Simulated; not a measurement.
Ti: single-point calculation

The run: single-point calculation of Ti (C2/m, 6 atoms in the cell). Method and program: DFT PBEsol, scalar-relativistic, plane waves, PAW, no spin polarisation.

The structure derives from an entry of the Crystallography Open Database. It belongs to a series of runs on one base structure; here: the crystal above the cut slid by 0.5 of the vector 1 a1 + 1 a2 (5.024 Å). Figures and captions count atoms from 1; the log counts them from 0 in places.

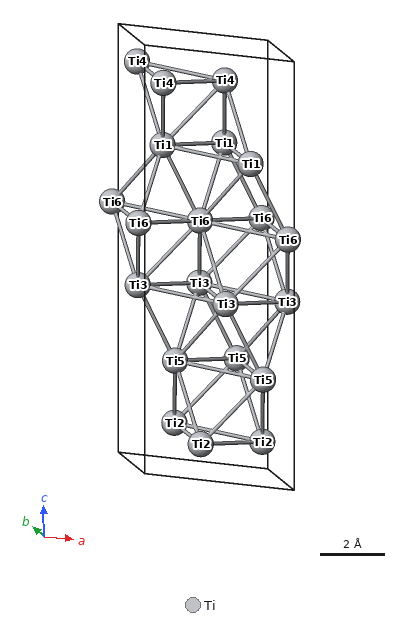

Figure 1. The input geometry (ball-and-stick view of the cell 2 times as large as that of the calculation, set on its symmetry axes, seen slightly off an axis; atoms are numbered from 1 in the order of the input). An atom can appear more than once, as a periodic image.

### Input file
```yaml
crystal:
  lattice:
    - [-2.9004352003, 0.0, 0.0]
    - [-1.4502176001, -2.5118505655, 0.0]
    - [-2.1753264002, -1.2559252828, 13.7729713403]
  atoms:
    - { symbol: Ti, position: [-0.0416583333, -0.0416583333, 0.7499833333] }
    - { symbol: Ti, position: [0.291675, 0.291675, 0.0833166667] }
    - { symbol: Ti, position: [0.1250083333, 0.1250083333, 0.41665] }
    - { symbol: Ti, position: [0.2083416667, 0.2083416667, 0.91665] }
    - { symbol: Ti, position: [0.541675, 0.541675, 0.2499833333] }
    - { symbol: Ti, position: [0.3750083333, 0.3750083333, 0.5833166667] }
basis:
  ecutwfc: 420
kpoints:
  mp_grid: { grid: [23, 23, 5] }
hamiltonian:
  xc: pbesol
scf:
  occupations: { method: gaussian, width: 0.15 }
output:
  forces: true
  stress: true
  eigenvalues: true
  write_density: true
  write_potential: true
  elf: true
  volumetric_format: npy
```

Hardware: 2 threads of Intel Xeon @ 2.50GHz (Skylake/Cascade Lake), 32 GiB of memory available, shared host.

Launch command:
```bash
dft run input.yaml --threads 2 --pin off --max-ram 5120MiB --backend cpu --events-out ev --progress --plain --runs-dir out
```

### The program's output
```
Engine: dft, x86_64-unknown-linux-gnu
Pseudopotentials: kind: paw
Pseudopotential: Ti, paw, valence charge 12, recommended cutoff 420 eV (normal), Ti.paw
Functional definition: PBEsol
  exchange = pbesol_x
  correlation = pbesol_c
Crystal: 6 atoms, lattice volume = 100.342 Å³
Basis set: ecut = 420 eV, 1943 PW (Γ), exchange–correlation on 40×40×192 points (8 copies of the dense FFT grid, shifted against one another)
Bands: 44, of which v1, the nominal top of the filled ones, is band 36 counted from 1 (35 counted from 0)
Symmetry: 4 space group operations
Space group: C2/m (ITA 12), of the structure as read, at distance tolerance 4.6e-5 Å
k-points: 696 of 2645
Non-local potential: Ti, projectors of the file, l = 0: 3, l = 1: 2, l = 2: 3, l = 3: 1
PAW form: soft (Blöchl's): semilocal exchange-correlation on the pseudo side does not see the compensation charge
PAW frozen core: Ti, regenerated for the run's functional, and the local potential with it (the file was generated under x = pbe(κ = 0.804, μ = 0.2195149727645171), c = pbe(β = 0.06672455060314922))
PAW one-centre angular grid: Ti, 590 points (default); XC on 64 Gauss nodes
Initial density: superposition of atomic densities (neutral atoms: chi_scale 0, normalization atom), corrected by the library's trained network
Initial wavefunctions: pseudopotential atomic-orbital guess
Functional: x = pbesol(κ = 0.804, μ = 0.12345679012345678), c = pbesol(β = 0.046)
SCF iter   1: F=—  HF=-14843.177819 eV  |F-HF|=—  |Δ(HF+E_count)|=         —  Δρ=1.31e-2  dr2=2.29e0  ethr=1.77e-3  ⟨swp⟩=5.9  Hψ=121759  notcnv=0
preconditioner: auto → Kerker (q_TF=auto, 2.581 Å⁻¹)  [metal: Δε(μ)=0.001 eV  Ē_g=2.506 eV  σ=0.150 eV  W_gap=0.00  n_scr=24 (ndim 8)  ℏωp=18.2 eV  f_vac=0.000  D(μ)=7.36/eV (n_scr^D=84)]
SCF iter   2: F=—  HF=-14843.139659 eV  |F-HF|=—  |Δ(HF+E_count)|=   3.82e-2  Δρ=5.96e-3  dr2=5.35e-1  ethr=1.77e-3  ⟨swp⟩=1.9  Hψ=38139  notcnv=0  defer=102
SCF iter   3: F=—  HF=-14843.129240 eV  |F-HF|=—  |Δ(HF+E_count)|=   1.04e-2  Δρ=8.71e-4  dr2=5.40e-4  ethr=7.43e-4  ⟨swp⟩=1.0  Hψ=30251  notcnv=0  defer=102
SCF iter   4: F=—  HF=-14843.129358 eV  |F-HF|=—  |Δ(HF+E_count)|=   1.17e-4  Δρ=2.30e-4  dr2=6.70e-5  ethr=7.50e-7  ⟨swp⟩=2.5  Hψ=51210  notcnv=0  defer=102
SCF iter   5: F=—  HF=-14843.129273 eV  |F-HF|=—  |Δ(HF+E_count)|=   8.46e-5  Δρ=5.71e-5  dr2=5.45e-6  ethr=9.31e-8  ⟨swp⟩=2.4  Hψ=39723  notcnv=0  defer=367
SCF iter   6: F=—  HF=-14843.129272 eV  |F-HF|=—  |Δ(HF+E_count)|=   7.48e-7  Δρ=1.31e-5  dr2=1.67e-7  ethr=7.57e-9  ⟨swp⟩=2.2  Hψ=45159  notcnv=0  defer=367
SCF iter   7: F=-14843.129272 eV  HF=-14843.129272 eV  |F-HF|=1.43e-8  |Δ(HF+E_count)|=   3.13e-8  Δρ=3.19e-6  dr2=1.74e-8  ethr=1.39e-10  ⟨swp⟩=10.8  Hψ=175447  notcnv=0
SCF 1 converged in 7 iterations: F = -14843.129272 eV  dr2 = 1.74e-8
  greatest PAW one-centre occupation: 0.999 electrons in one spin orbital (limit 2), on the Ti atom at site 5 (counted from 0), in its partial waves of l = 0
```

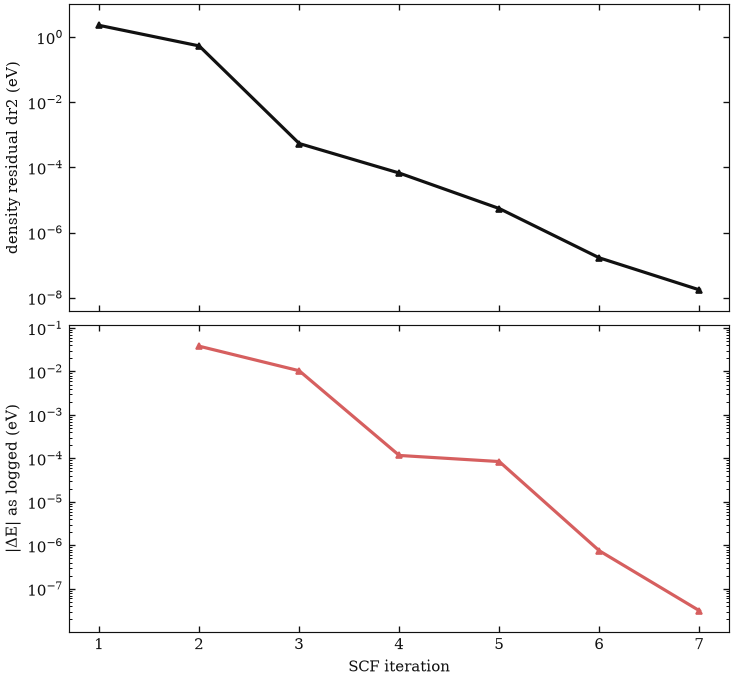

Figure 2. Convergence of the self-consistent field: density residual dr2 and size of the energy change against the SCF iteration. The residual falls at every step.

```
SCF converged after 7 iterations
Free energy (F): -14843.129272 eV
Harris-Foulkes:  -14843.129272 eV  (|F-HF|=1.43e-8)
Internal energy: -14843.040883 eV  (E = F + TS)
E sigma→0 (E₀):  -14843.085078 eV
Entropy (-TS):   -0.088389 eV (-14.732 meV/atom)
Fermi energy:    13.757734 eV
--- Per-component energies (eV) ---
  E_band       = -900.650193
  E_kinetic    = 1639.285191
  E_local      = -4772.975295  (includes V_loc(G=0)·N_el)
  E_nonlocal   = 57.357949
  E_hartree    = 1965.685454
  E_xc         = -581.603425
  E_vxc        = -730.908184  (∫ρ·V_xc dr)
  E_paw        = -6136.002431  (= ΣΔE_a)
  E_vpaw       = -1024.778134  (= ΣTr[D̂ρ^β])
  E_aug_tail   = 0.000649  (compensation charges beyond the density's cutoff)
  E_ewald      = -7015.625281
  E_core_change = 0.836306  (= ΣΔE_core)
  E_smearing   = -0.088389  (= −TS)
  E_closure    = 0.000000  (closes the sum)
  Σ components = -14843.129272   (vs F -14843.129272, Δ=0.00e0)
--- Forces (eV/Å), atoms counted from 1 ---
  atom   1  Ti    -0.00755639    -0.00436268     0.21432707
  atom   2  Ti    -0.24486568    -0.14137327     0.70155810
  atom   3  Ti     0.00842060     0.00486164     0.00495114
  atom   4  Ti     0.24486568     0.14137327    -0.70155810
  atom   5  Ti     0.00755639     0.00436268    -0.21432707
  atom   6  Ti    -0.00842060    -0.00486164    -0.00495114
  max |Σ_I F_I| component: 8.15e-17 eV/Å
--- Stress (GPa, compression-positive) ---
       -0.329191       0.465980      -0.863237
        0.465980      -0.867258      -0.498390
       -0.863236      -0.498390       0.676487
  P = ⅓ Tr σ = -0.1733 GPa (-1.733 kbar)
--- Band table (eV; the first three rows and the last of 696) ---
  k-point 0: bands = ["-42.7109", "-42.6625", "-42.6210", "-42.5769", "-42.5202", "-42.3786", "-19.4775", "-19.2981", "-19.2229", "-18.8583", "-18.7801", "-18.7479", "-18.7439", "-18.7163", "-18.7104", "-18.6806", "-18.6730", "-18.6549", "-18.6514", "-18.5577", "-18.5412", "-18.4970", "-18.4911", "-18.3993", "7.5885", "8.4972", "8.5500", "10.4098", "10.4896", "11.1765", "13.6845", "13.9431", "13.9523", "14.2978", "14.4739", "14.4847", "14.4933", "14.4974", "14.5397", "14.5942", "14.6303", "14.6501", "14.7745", "14.8218"]
  k-point 1: bands = ["-42.7106", "-42.6642", "-42.6180", "-42.5791", "-42.5197", "-42.3786", "-19.4686", "-19.3407", "-19.1720", "-18.9049", "-18.7483", "-18.7475", "-18.7440", "-18.7161", "-18.7100", "-18.6808", "-18.6738", "-18.6548", "-18.6508", "-18.5577", "-18.5430", "-18.4968", "-18.4911", "-18.4005", "7.6261", "8.2063", "8.8911", "10.0983", "10.7204", "11.1665", "13.6473", "13.9626", "14.0425", "14.2924", "14.4598", "14.4713", "14.4789", "14.4892", "14.5883", "14.5975", "14.6418", "14.6597", "14.6984", "14.8213"]
  k-point 2: bands = ["-42.7101", "-42.6665", "-42.6128", "-42.5834", "-42.5188", "-42.3786", "-19.4436", "-19.3941", "-19.0989", "-18.9761", "-18.7480", "-18.7441", "-18.7187", "-18.7134", "-18.7093", "-18.6811", "-18.6750", "-18.6546", "-18.6501", "-18.5578", "-18.5465", "-18.4964", "-18.4911", "-18.4025", "7.7306", "7.9602", "9.2905", "9.7026", "10.8770", "11.1431", "13.6078", "13.9842", "14.2316", "14.2913", "14.4343", "14.4541", "14.4846", "14.4905", "14.5179", "14.5893", "14.6271", "14.6399", "14.7310", "14.8267"]
  k-point 695: bands = ["-42.5787", "-42.5578", "-42.5368", "-42.5307", "-42.4355", "-42.3118", "-19.4032", "-19.3531", "-19.3039", "-19.2671", "-19.1665", "-19.1416", "-19.0759", "-18.9298", "-18.9077", "-18.8770", "-18.8524", "-18.8289", "-18.7941", "-18.7645", "-18.7390", "-18.6887", "-18.5934", "-18.4713", "11.0695", "11.0720", "11.4338", "11.4708", "11.5230", "11.8549", "11.9726", "12.3482", "12.8362", "12.9061", "13.1468", "13.5757", "14.2676", "14.4185", "14.5134", "14.5365", "14.9693", "15.0491", "15.3300", "15.4261"]
```

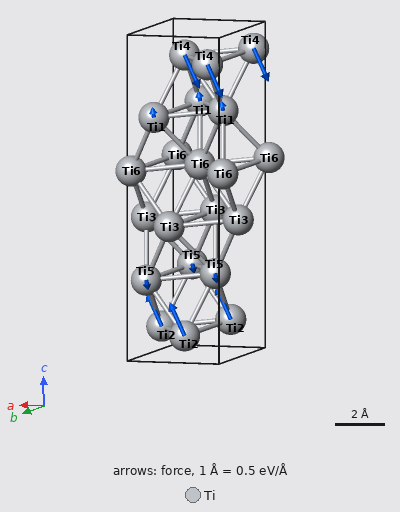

Figure 3. Forces on the atoms as blue arrows (ball-and-stick view of the cell 2 times as large as that of the calculation, set on its symmetry axes, seen at an oblique angle; atoms are numbered from 1 in the order of the input); the smallest are left out. The largest act on Ti2, Ti4 (0.76 eV/Å). The geometry is not a stationary point of this energy.

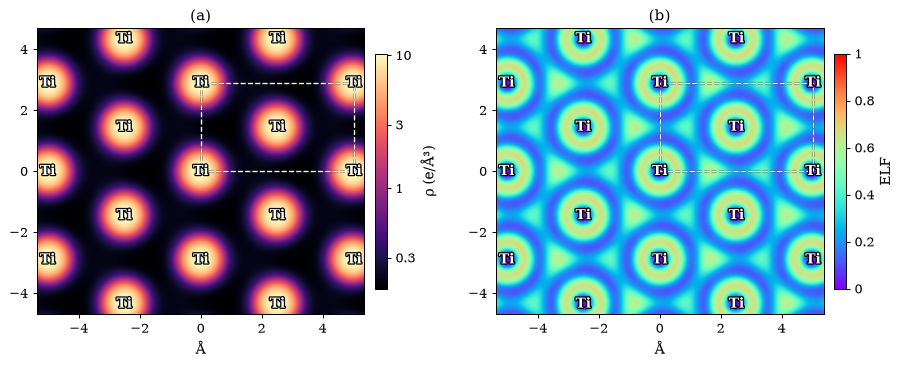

Figure 4. (a) valence electron density; (b) ELF on the (001) plane of the conventional cell. Atoms in the plane: Ti. Away from the nuclei the density in this plane falls to 0.18 e/Å³ at its lowest. The strong features right at Ti lie inside the PAW spheres (semicore, d or f shells) and say nothing about bonding. The plotted fields are those of the smooth pseudo-waves, so they aren't physical inside the PAW spheres.

### Summary

- outcome: converged
- space group (tolerance 0.01 Å): C2/m (12)
- electrons treated: 72
- free energy: −14843.1293 eV
- Fermi energy: 13.758 eV
- gap on the k-point mesh: none (metallic)
- pressure: −0.17 GPa
- largest force (length of the vector): 0.756 eV/Å
- wall time: 92 s (CPU time 3.1 min)
- peak memory: 2 GiB
